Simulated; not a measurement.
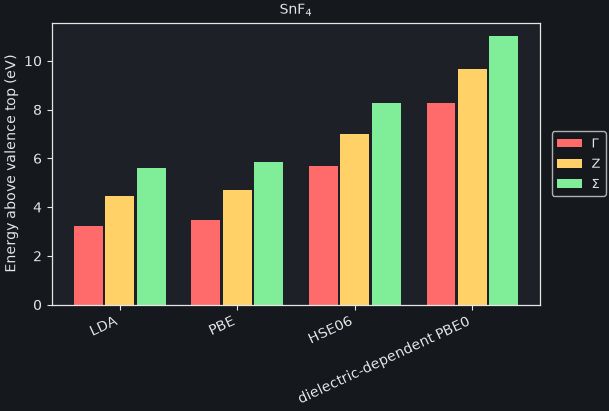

Lowest conduction level at each named k point, counted from the valence-band top at X, by several methods on one cell of SnF4, space group I4/mmm, 5 atoms in the primitive cell, relaxed with r2SCAN+rVV10; a = 4.062 Å, c = 7.670 Å (tetragonal axes). All runs are without spin-orbit coupling and carry no moments. In reduced coordinates of the cell that was run, Z is (0.5, 0.5, −0.5), Σ is (−0.32, 0.32, 0.32) and X is (0, 0, 0.5). The cell is at 8 GPa in PBE.

> Does HSE06 shift these levels rigidly from PBE?

The shifts are +2.20 eV at Γ, +2.30 eV at Z and +2.42 eV at Σ, and at points that aren't plotted +2.64 eV (X), +2.45 eV (N), +2.64 eV (P) and +2.50 eV (Y): over the named points that both runs hold, a spread of 0.44 eV on a mean of 2.45 eV, so one shift describes them only roughly.

> How do the methods rank at Γ?

From low to high: LDA 3.24, PBE 3.47, HSE06 5.67, dielectric-dependent PBE0 8.27 eV.

> Do the methods agree on which of these conduction levels is lowest?

Yes: all put it at Γ.

| method | program | Γ (eV) | Z (eV) | Σ (eV) |
| --- | --- | --- | --- | --- |
| LDA | unnamed code | 3.24 | 4.47 | 5.61 |
| PBE | unnamed code | 3.47 | 4.69 | 5.84 |
| HSE06 | unnamed code | 5.67 | 6.99 | 8.26 |
| dielectric-dependent PBE0 | unnamed code | 8.27 | 9.67 | 11.01 |

Settings. LDA: built-in PAW set, 8×8×8 k mesh, 420 eV cutoff, fixed occupations. PBE: built-in PAW set, 8×8×8 k mesh, 420 eV cutoff, Fermi-Dirac smearing of 0.02 eV. HSE06: built-in PAW set, 6×6×6 k mesh, 420 eV cutoff, fixed occupations. dielectric-dependent PBE0: built-in PAW set, 6×6×6 k mesh, 420 eV cutoff, fixed occupations.

These are four of the 6 methods that were run on this cell. LDA, HSE06 and dielectric-dependent PBE0: the PAW data sets were made with another functional. LDA, GGA and most meta-GGA functionals understate gaps. In reduced coordinates of the cell that was run, X is (0, 0, 0.5), N is (0, 0.5, 0), P is (0.25, 0.25, 0.25) and Y is (−0.14, 0.14, 0.5).

Time and hardware: 4 timed runs behind this (inputs of 5 atoms) needed 2.5 to 82 s of wall time each, on 2 threads of AMD EPYC 7R13 (Zen 3), plus one NVIDIA H100 GPU for 2 of the runs. For example: LDA single point, 2.5 s on 2 threads; PBE band structure, 3.4 s on 2 threads; HSE06 single point, 80 s on one NVIDIA H100 GPU, with 2 threads. This isn't a like-for-like benchmark. The hosts were shared, so the times are rough. The program was a development build.
